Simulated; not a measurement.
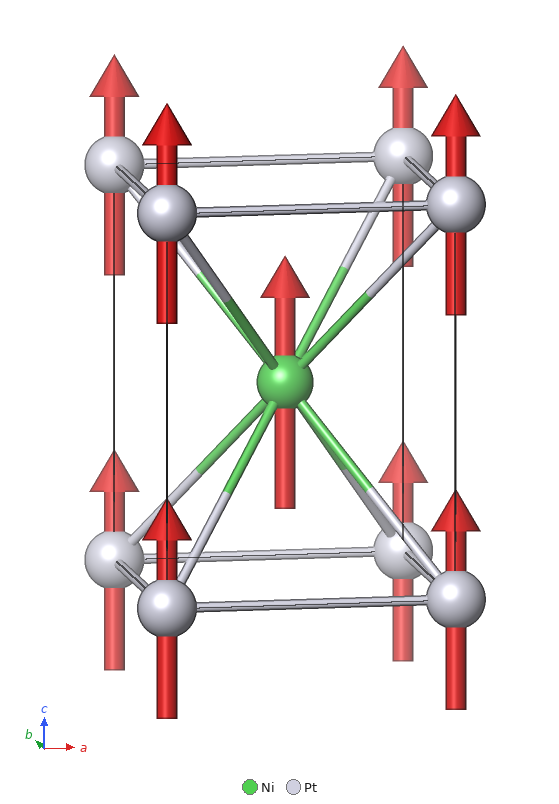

Crystal structure, ball-and-stick style, seen slightly off an axis. One simulation cell is framed, with atoms on its boundary repeated. Arrows are the site magnetic moments above 0.25 μB; longer means larger, and red and blue are up and down (without spin-orbit coupling the axis itself is arbitrary).

This is the state reached for NiPt. Setup: DFT PBEsol, scalar-relativistic, plane waves, PAW; a kinetic-energy cutoff of 420 eV, the zone sampled with 16×16×12 points, Gaussian smearing of 0.1 eV, collinear spins.

Which kind of magnetic order is this?

Ferromagnetic (within this cell). Site moments: 1 Ni +0.7 μB and 1 Pt +0.3 μB. The net spin moment of the whole cell is 1.0 μB.

Its origin is a structure listed in the Materials Project. It was relaxed with DFT PBEsol, scalar-relativistic, plane waves, PAW under a constraint or pressure on the cell, so some stress remains.

Timing: the PBEsol cell relaxation behind this (2 atoms in its input) took 2.3 min on one thread (processor not recorded). The program was a development build.
